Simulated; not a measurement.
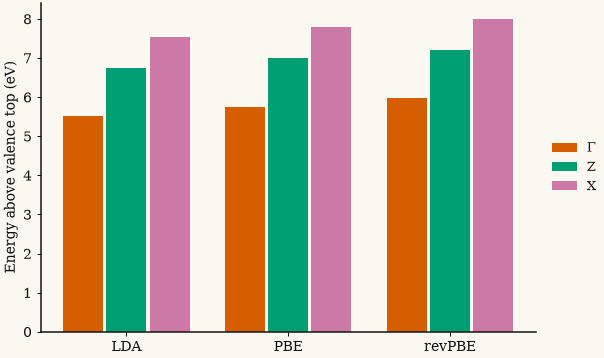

Lowest conduction level at each named k point, counted from the valence-band top at Γ, by several methods on one cell of SiO₂, space group P4_12_12, 12 atoms in the cell; a = 4.982 Å, c = 6.963 Å (tetragonal axes). All runs are without spin-orbit coupling and carry no moments. The cell is at 6 GPa in PBE.

```csv
method,program,Γ (eV),Z (eV),X (eV)
LDA,unnamed code,5.52,6.74,7.55
PBE,unnamed code,5.76,7.00,7.80
revPBE,unnamed code,5.99,7.21,8.01
```

> One method is left out: r2SCAN. Predict its row. It was run as: r2SCAN, built-in PAW, 6×6×4 k mesh, 500 eV cutoff, Fermi-Dirac smearing of 0.05 eV.

A meta-GGA of this kind opens the gap over the LDA and GGA values shown, the highest of which is 5.99 eV (revPBE) at Γ. r2SCAN gives 6.37 eV at Γ, 7.63 eV at Z and 8.48 eV at X, which is +0.61 eV from PBE at Γ.

> Does r2SCAN shift these levels rigidly from PBE?

The shifts are +0.61 eV at Γ, +0.63 eV at Z and +0.68 eV at X, and at points that aren't plotted +0.81 eV (R), +0.70 eV (M) and +0.71 eV (A): over the named points that both runs hold, a spread of 0.20 eV on a mean of 0.69 eV, so one shift describes them only roughly.

> How do the methods rank at Γ?

From low to high: LDA 5.52, PBE 5.76, revPBE 5.99, r2SCAN 6.37 eV.

Settings. LDA: built-in PAW, 6×6×4 k mesh, 420 eV cutoff, Fermi-Dirac smearing of 0.05 eV. PBE: built-in PAW, 6×6×4 k mesh, 420 eV cutoff, Fermi-Dirac smearing of 0.05 eV. revPBE: built-in PAW, 6×6×4 k mesh, 420 eV cutoff, Fermi-Dirac smearing of 0.05 eV.

These are four of the 6 methods that were run on this cell. The cell was measured hot, at 340 K. LDA, GGA and most meta-GGA functionals understate gaps. The usual form of SiO2 is α-quartz. LDA, revPBE and r2SCAN: the PAW data sets were made with another functional.

Wall-clock times with 12 atoms in the input: PBE single point, 5.7 s; revPBE band structure, 27 s; LDA band structure, 46 s; r2SCAN band structure, 68 s. They ran on 4 threads of various AMD EPYC, Arm Neoverse and Intel Xeon processors. Launch command: `dft run input.yaml --threads 4 --pin off --max-ram 11264MiB --backend cpu --events-out ev --progress --plain --runs-dir out`. The times give a sense of scale, and aren't a controlled comparison. The hosts were shared with other jobs. The program was a development build.
